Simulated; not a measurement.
## Geometry relaxation, with input and output: CoSi (part 1 of 2)

System: CoSi (P2₁3, 8 atoms in the cell).
Method: DFT PBE, scalar-relativistic, plane waves, PAW, no spin polarisation.

The structure derives from an entry of the Crystallography Open Database. Figures and captions count atoms from 1; the log counts them from 0 in places.

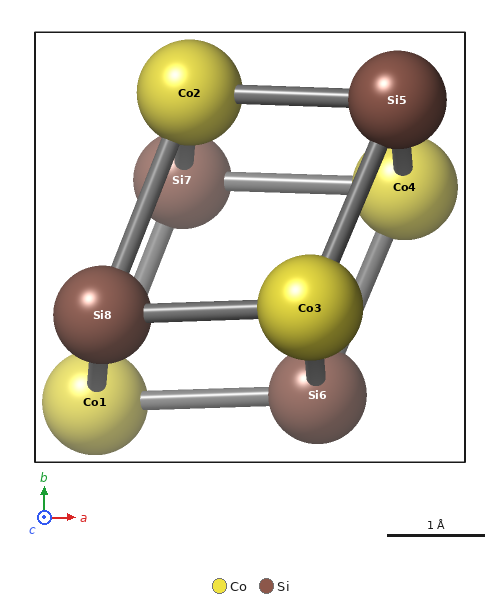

The starting structure (ball-and-stick view of the cell of the calculation, along the c axis; atoms are numbered from 1 in the order of the input).

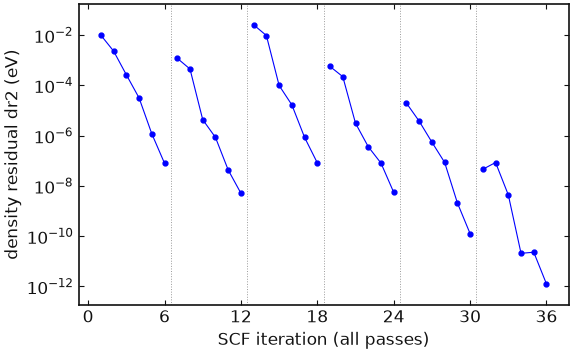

Convergence of the self-consistent field: density residual dr2 against the SCF iteration. The dotted lines part the SCF passes of the relaxation: geometry steps, rejected trials and re-solves on a re-selected basis. The 6 passes take 6 iterations each, 36 in all.

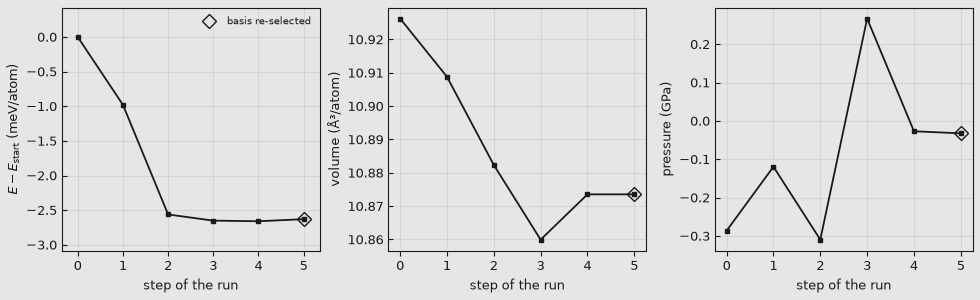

Progress of the relaxation, step by step (the first geometry is step 0 here and step 1 in the log).

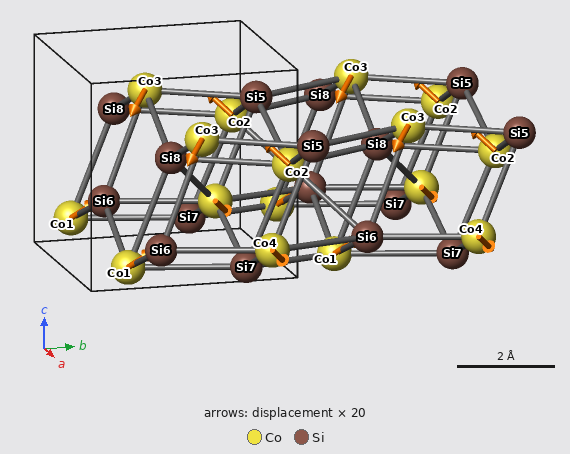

The starting structure with the displacements as orange arrows, magnified 20 times (ball-and-stick view of the cell of the calculation, repeated 2 × 2 × 1, seen slightly off an axis). The largest moves relative to the cell, 0.039 Å, are those of Co1, Co2, Co3 and Co4. Largest moves by element: Co 0.039 Å, Si 0.001 Å. Cell: a = b = c 4.438 → 4.431 Å (−0.2 %). Volume −0.5 %. Among the contacts that change: Co1–Si6 2.466 → 2.432 Å, Co1–Si5 2.283 → 2.317 Å. The space group stays P2_13 (No. 198). After 4 geometry steps the energy has fallen by 2.7 meV per atom. The largest force component goes from 0.15 to 0.00097 eV/Å. The pressure goes from −0.29 to −0.03 GPa. A last SCF at the same geometry on a re-selected plane-wave basis shifts the energy by +0.0 meV per atom. (Atoms are counted from 1 in the order of the input.)

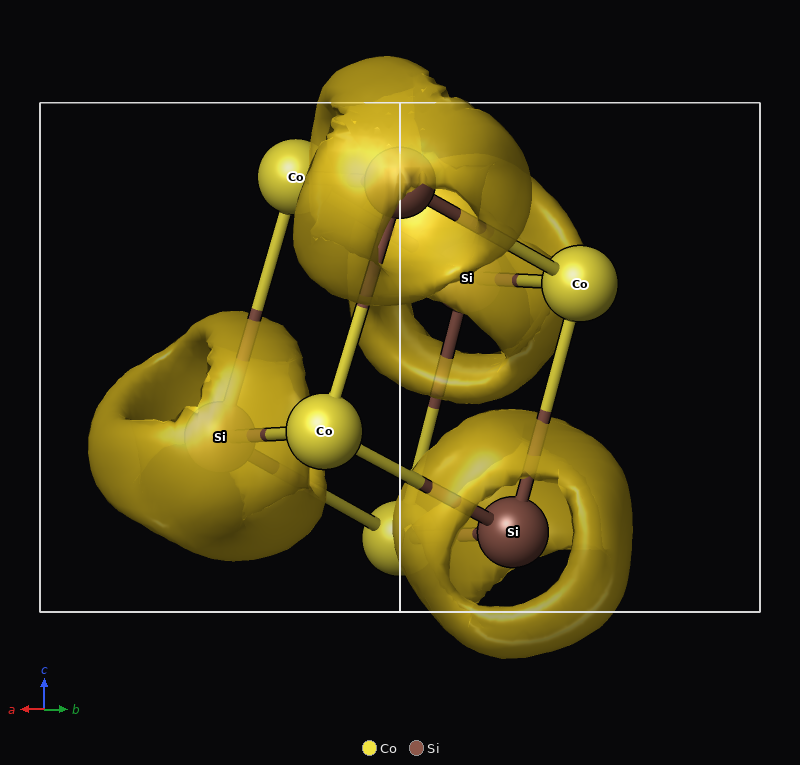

Isosurface of the ELF at 0.6 (yellow), seen along [110]. Core shells and regions of very low density are left out. Sticks mark near contacts. The outline is the cell set on symmetry axes. Along the contacts the grid gives the following. Co–Si (2.32 Å): the ELF is about 0.45 at the midpoint. Co–Si (2.43 Å): the ELF is about 0.50 at the midpoint. The plotted fields are those of the smooth pseudo-waves, so they aren't physical inside the PAW spheres.

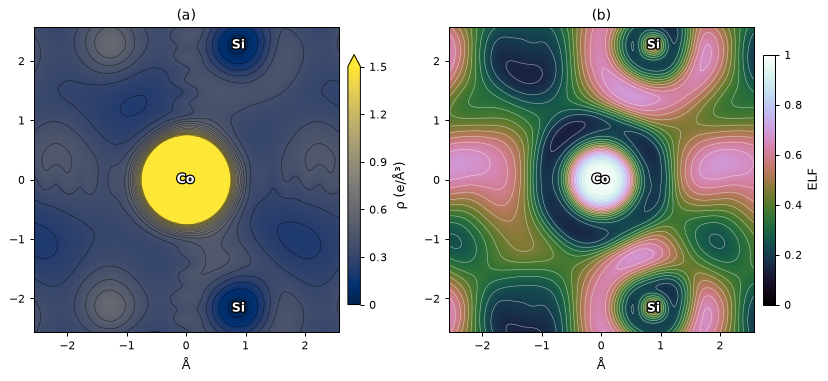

(a) valence pseudo-density; (b) ELF on the (100) plane of the conventional cell. The section cuts through Co and Si sites. Co–Si (2.34 Å): ρ at the midpoint is about 0.47 e/Å³; the ELF is about 0.45 at the midpoint. Co–Si (2.43 Å): ρ is about 0.41 e/Å³ halfway; the ELF is about 0.50 at the midpoint. Away from the nuclei the density in this plane falls to 0.21 e/Å³ at its lowest. The strong features right at Co lie inside the PAW spheres (semicore, d or f shells) and say nothing about bonding.

The input and output of the run follow.

Input file:
```yaml
crystal:
  lattice:
    - [4.438, 0.0, 0.0]
    - [0.0, 4.438, 0.0]
    - [0.0, 0.0, 4.438]
  atoms:
    - { symbol: Co, position: [0.14, 0.14, 0.14] }
    - { symbol: Co, position: [0.36, 0.86, 0.64] }
    - { symbol: Co, position: [0.64, 0.36, 0.86] }
    - { symbol: Co, position: [0.86, 0.64, 0.36] }
    - { symbol: Si, position: [0.843, 0.843, 0.843] }
    - { symbol: Si, position: [0.657, 0.157, 0.343] }
    - { symbol: Si, position: [0.343, 0.657, 0.157] }
    - { symbol: Si, position: [0.157, 0.343, 0.657] }
basis:
  ecutwfc: 420
kpoints:
  mp_grid: { grid: [8, 8, 8] }
hamiltonian:
  xc: pbe
scf:
  occupations: { method: gaussian, width: 0.1 }
output:
  forces: true
  stress: true
  eigenvalues: true
  write_density: true
  write_potential: true
  elf: true
  volumetric_format: npy
relax:
  adjacent_minimum: "off"
  f_tol: 0.005
  max_steps: 80
  cell: { stress_tol: 0.05 }
```

Launched with:
```bash
dft run input.yaml --threads 2 --pin off --max-ram 5120MiB --backend cpu --events-out ev --progress --plain --runs-dir out
```

Output:
```
Engine: dft, x86_64-unknown-linux-gnu
Pseudopotentials: kind: paw
Pseudopotential: Co, paw, valence charge 17, recommended cutoff 420 eV (normal), Co.paw
Pseudopotential: Si, paw, valence charge 4, recommended cutoff 420 eV (normal), Si.paw
Functional definition: PBE
  parameter kappa = 0.804
  parameter beta = 0.06672455060314922
  exchange = pbe_x(kappa = kappa, mu = beta*pi^2/3)
  correlation = pbe_c(beta = beta)
Crystal: 8 atoms, lattice volume = 87.410 Å³
Basis set: ecut = 420 eV, 1743 PW (Γ), exchange–correlation on 60×60×60 points (8 copies of the dense FFT grid, shifted against one another)
Bands: 51, of which v1, the nominal top of the filled ones, is band 42 counted from 1 (41 counted from 0)
Symmetry: 12 space group operations
Space group: P213 (ITA 198), of the structure as read, at distance tolerance 4.4e-5 Å
k-points: 45 of 512 (time reversal used)
Non-local potential: Co, projectors of the file, l = 0: 3, l = 1: 2, l = 2: 3, l = 3: 1
Non-local potential: Si, projectors of the file, l = 0: 2, l = 1: 2, l = 2: 2
PAW form: soft (Blöchl's): semilocal exchange-correlation on the pseudo side does not see the compensation charge
PAW one-centre angular grid: Co, 590 points (default); XC on 64 Gauss nodes
PAW one-centre angular grid: Si, 110 points (default); XC on 64 Gauss nodes
Initial density: superposition of atomic densities (neutral atoms: chi_scale 0, normalization atom), corrected by the library's trained network
Initial wavefunctions: pseudopotential atomic-orbital guess
Functional: x = pbe(κ = 0.804, μ = 0.2195149727645171), c = pbe(β = 0.06672455060314922)
SCF iter   1: F=—  HF=-23052.676184 eV  |F-HF|=—  |Δ(HF+E_count)|=         —  Δρ=7.40e-3  dr2=9.95e-3  ethr=1.77e-3  ⟨swp⟩=6.9  Hψ=8975  notcnv=0  defer=8
preconditioner: auto → Resta (q_TF=auto, 2.710 Å⁻¹)  ε∞=19.5  [insulator: Δε(μ)=0.136 eV  Ē_g=6.664 eV  σ=0.100 eV  W_gap=0.51  n_scr=26 (ndim 8)  ℏωp=28.6 eV  f_vac=0.000  D(μ)=1.32/eV (n_scr^D=6)  ε∞_Penn≈19.5]
SCF iter   2: F=—  HF=-23052.672620 eV  |F-HF|=—  |Δ(HF+E_count)|=   3.56e-3  Δρ=3.09e-3  dr2=2.32e-3  ethr=1.18e-5  ⟨swp⟩=2.0  Hψ=3657  notcnv=0  defer=10
SCF iter   3: F=—  HF=-23052.672283 eV  |F-HF|=—  |Δ(HF+E_count)|=   3.37e-4  Δρ=8.52e-4  dr2=2.65e-4  ethr=2.76e-6  ⟨swp⟩=2.2  Hψ=3127  notcnv=0  defer=10
SCF iter   4: F=—  HF=-23052.672292 eV  |F-HF|=—  |Δ(HF+E_count)|=   9.30e-6  Δρ=2.86e-4  dr2=3.18e-5  ethr=3.16e-7  ⟨swp⟩=2.1  Hψ=2961  notcnv=0  defer=10
SCF iter   5: F=—  HF=-23052.672216 eV  |F-HF|=—  |Δ(HF+E_count)|=   7.60e-5  Δρ=4.32e-5  dr2=1.19e-6  ethr=3.79e-8  ⟨swp⟩=2.2  Hψ=3013  notcnv=0  defer=10
SCF iter   6: F=-23052.672216 eV  HF=-23052.672216 eV  |F-HF|=3.35e-8  |Δ(HF+E_count)|=   1.80e-7  Δρ=1.10e-5  dr2=7.97e-8  ethr=1.19e-10  ⟨swp⟩=11.1  Hψ=16390  notcnv=0
SCF 1 converged in 6 iterations: F = -23052.672216 eV  dr2 = 7.97e-8
  greatest PAW one-centre occupation: 1.000 electrons in one spin orbital (limit 2), on the Co atom at site 2 (counted from 0), in its partial waves of l = 1
relax step   1: F+E_penalty+E_count = -23052.67221601 eV  Δ(F+E_penalty+E_count) = +0.000e0 eV  max|allowed force component| = 1.522e-1 eV/Å  Δτ_max = 0.0000 Å  P = -0.286 GPa  Ω = 87.410 Å³  (6 SCF iters, dr2 threshold 1.00e-7 eV, accepted)
Crystal: 8 atoms, lattice volume = 87.270 Å³
Initial density: handed on by an earlier stage of this run
Initial wavefunctions: those handed on with the density
iter 1 solved again at ethr=1.51e-6 eV; its pass at ethr=3.10e-3 eV (dr2=1.27e-3 eV) is discarded
SCF iter   1: F=—  HF=-23052.680531 eV  |F-HF|=—  |Δ(HF+E_count)|=         —  Δρ=1.24e-3  dr2=1.20e-3  ethr=1.51e-6  ⟨swp⟩=2.0  Hψ=8771  notcnv=0
preconditioner: auto → Resta (q_TF=auto, 2.711 Å⁻¹)  ε∞=19.5  [insulator: Δε(μ)=0.137 eV  Ē_g=6.672 eV  σ=0.100 eV  W_gap=0.56  n_scr=26 (ndim 8)  ℏωp=28.7 eV  f_vac=0.000  D(μ)=1.41/eV (n_scr^D=6)  ε∞_Penn≈19.5]
SCF iter   2: F=—  HF=-23052.680258 eV  |F-HF|=—  |Δ(HF+E_count)|=   2.73e-4  Δρ=7.06e-4  dr2=4.49e-4  ethr=1.43e-6  ⟨swp⟩=1.0  Hψ=2295  notcnv=0
SCF iter   3: F=—  HF=-23052.680050 eV  |F-HF|=—  |Δ(HF+E_count)|=   2.08e-4  Δρ=7.53e-5  dr2=4.33e-6  ethr=5.34e-7  ⟨swp⟩=2.0  Hψ=3246  notcnv=0
SCF iter   4: F=—  HF=-23052.680049 eV  |F-HF|=—  |Δ(HF+E_count)|=   7.14e-7  Δρ=4.14e-5  dr2=8.52e-7  ethr=5.16e-9  ⟨swp⟩=2.1  Hψ=3746  notcnv=0
iter 5 did not close the SCF: its close was put off for the readings that it lacked (scf_convergence_deferred on its scf_iter line)
SCF iter   5: F=-23052.680049 eV  HF=-23052.680049 eV  |F-HF|=2.18e-8  |Δ(HF+E_count)|=   5.18e-8  Δρ=9.32e-6  dr2=4.32e-8  ethr=1.01e-9  ⟨swp⟩=2.2  Hψ=3347  notcnv=0
SCF iter   6: F=-23052.680049 eV  HF=-23052.680049 eV  |F-HF|=2.88e-9  |Δ(HF+E_count)|=   6.53e-9  Δρ=2.78e-6  dr2=5.10e-9  ethr=5.15e-11  ⟨swp⟩=5.3  Hψ=13540  notcnv=0
SCF 2 converged in 6 iterations: F = -23052.680049 eV  dr2 = 5.10e-9
  greatest PAW one-centre occupation: 1.000 electrons in one spin orbital (limit 2), on the Co atom at site 3 (counted from 0), in its partial waves of l = 1
relax step   2: F+E_penalty+E_count = -23052.68004913 eV  Δ(F+E_penalty+E_count) = -7.833e-3 eV  max|allowed force component| = 1.224e-1 eV/Å  Δτ_max = 0.0079 Å  P = -0.119 GPa  Ω = 87.270 Å³  energy of the carried Pulay correction = +8.535e-5 eV  (6 SCF iters, dr2 threshold 8.00e-7 eV, accepted)
Crystal: 8 atoms, lattice volume = 87.059 Å³
iter 1 solved again at ethr=3.01e-5 eV; its pass at ethr=3.10e-3 eV (dr2=2.53e-2 eV) is discarded
SCF iter   1: F=—  HF=-23052.702062 eV  |F-HF|=—  |Δ(HF+E_count)|=         —  Δρ=5.55e-3  dr2=2.57e-2  ethr=3.01e-5  ⟨swp⟩=1.7  Hψ=9333  notcnv=0
preconditioner: auto → Resta (q_TF=auto, 2.712 Å⁻¹)  ε∞=19.5  [insulator: Δε(μ)=0.139 eV  Ē_g=6.671 eV  σ=0.100 eV  W_gap=0.55  n_scr=26 (ndim 8)  ℏωp=28.7 eV  f_vac=0.000  D(μ)=1.34/eV (n_scr^D=6)  ε∞_Penn≈19.5]
SCF iter   2: F=—  HF=-23052.696048 eV  |F-HF|=—  |Δ(HF+E_count)|=   6.01e-3  Δρ=3.18e-3  dr2=9.65e-3  ethr=3.01e-5  ⟨swp⟩=1.0  Hψ=2295  notcnv=0
SCF iter   3: F=—  HF=-23052.692433 eV  |F-HF|=—  |Δ(HF+E_count)|=   3.61e-3  Δρ=3.65e-4  dr2=9.92e-5  ethr=1.15e-5  ⟨swp⟩=2.0  Hψ=3290  notcnv=0
SCF iter   4: F=—  HF=-23052.692716 eV  |F-HF|=—  |Δ(HF+E_count)|=   2.82e-4  Δρ=1.88e-4  dr2=1.68e-5  ethr=1.18e-7  ⟨swp⟩=2.0  Hψ=3498  notcnv=0
SCF iter   5: F=—  HF=-23052.692714 eV  |F-HF|=—  |Δ(HF+E_count)|=   1.12e-6  Δρ=3.90e-5  dr2=8.52e-7  ethr=2.00e-8  ⟨swp⟩=2.2  Hψ=3233  notcnv=0
SCF iter   6: F=-23052.692714 eV  HF=-23052.692714 eV  |F-HF|=3.92e-8  |Δ(HF+E_count)|=   1.67e-7  Δρ=1.11e-5  dr2=8.26e-8  ethr=9.52e-10  ⟨swp⟩=10.4  Hψ=15985  notcnv=0
SCF 3 converged in 6 iterations: F = -23052.692714 eV  dr2 = 8.26e-8
  greatest PAW one-centre occupation: 1.000 electrons in one spin orbital (limit 2), on the Co atom at site 0 (counted from 0), in its partial waves of l = 1
relax step   3: F+E_penalty+E_count = -23052.69271425 eV  Δ(F+E_penalty+E_count) = -1.267e-2 eV  max|allowed force component| = 2.923e-2 eV/Å  Δτ_max = 0.0349 Å  P = -0.310 GPa  Ω = 87.059 Å³  energy of the carried Pulay correction = +2.149e-4 eV  (6 SCF iters, dr2 threshold 8.00e-7 eV, accepted)
Crystal: 8 atoms, lattice volume = 86.880 Å³
iter 1 solved again at ethr=6.77e-7 eV; its pass at ethr=3.10e-3 eV (dr2=5.68e-4 eV) is discarded
SCF iter   1: F=—  HF=-23052.693393 eV  |F-HF|=—  |Δ(HF+E_count)|=         —  Δρ=7.86e-4  dr2=5.65e-4  ethr=6.77e-7  ⟨swp⟩=2.0  Hψ=9793  notcnv=0
preconditioner: auto → Resta (q_TF=auto, 2.713 Å⁻¹)  ε∞=19.4  [insulator: Δε(μ)=0.139 eV  Ē_g=6.691 eV  σ=0.100 eV  W_gap=0.56  n_scr=26 (ndim 8)  ℏωp=28.7 eV  f_vac=0.000  D(μ)=1.35/eV (n_scr^D=6)  ε∞_Penn≈19.4]
SCF iter   2: F=—  HF=-23052.693274 eV  |F-HF|=—  |Δ(HF+E_count)|=   1.19e-4  Δρ=4.54e-4  dr2=2.23e-4  ethr=6.72e-7  ⟨swp⟩=1.0  Hψ=2295  notcnv=0
SCF iter   3: F=—  HF=-23052.693425 eV  |F-HF|=—  |Δ(HF+E_count)|=   1.51e-4  Δρ=6.65e-5  dr2=3.12e-6  ethr=2.66e-7  ⟨swp⟩=2.0  Hψ=3281  notcnv=0
SCF iter   4: F=—  HF=-23052.693424 eV  |F-HF|=—  |Δ(HF+E_count)|=   1.00e-6  Δρ=2.37e-5  dr2=3.64e-7  ethr=3.72e-9  ⟨swp⟩=2.0  Hψ=3470  notcnv=0
iter 5 did not close the SCF: its close was put off for the readings that it lacked (scf_convergence_deferred on its scf_iter line)
SCF iter   5: F=-23052.693424 eV  HF=-23052.693424 eV  |F-HF|=4.76e-8  |Δ(HF+E_count)|=   8.59e-9  Δρ=1.23e-5  dr2=8.08e-8  ethr=4.33e-10  ⟨swp⟩=2.8  Hψ=3973  notcnv=0
SCF iter   6: F=-23052.693424 eV  HF=-23052.693424 eV  |F-HF|=5.22e-9  |Δ(HF+E_count)|=   9.33e-9  Δρ=3.63e-6  dr2=5.55e-9  ethr=9.62e-11  ⟨swp⟩=6.4  Hψ=13563  notcnv=0
SCF 4 converged in 6 iterations: F = -23052.693424 eV  dr2 = 5.55e-9
relax step   4: F+E_penalty+E_count = -23052.69342373 eV  Δ(F+E_penalty+E_count) = -7.095e-4 eV  max|allowed force component| = 1.186e-2 eV/Å  Δτ_max = 0.0054 Å  P = +0.267 GPa  Ω = 86.880 Å³  energy of the carried Pulay correction = +3.249e-4 eV  (6 SCF iters, dr2 threshold 2.40e-7 eV, accepted)
Crystal: 8 atoms, lattice volume = 86.988 Å³
iter 1 solved again at ethr=1.96e-8 eV; its pass at ethr=3.10e-3 eV (dr2=1.64e-5 eV) is discarded
```

Cost: a run of the PBE cell relaxation behind this (8 atoms in its input) needed 1.8 min of wall time on 2 threads of Intel Xeon at 2.5 GHz (Skylake/Cascade Lake), with a peak memory of 0.48 GiB. The host was shared, so the time is rough. The program was a development build.
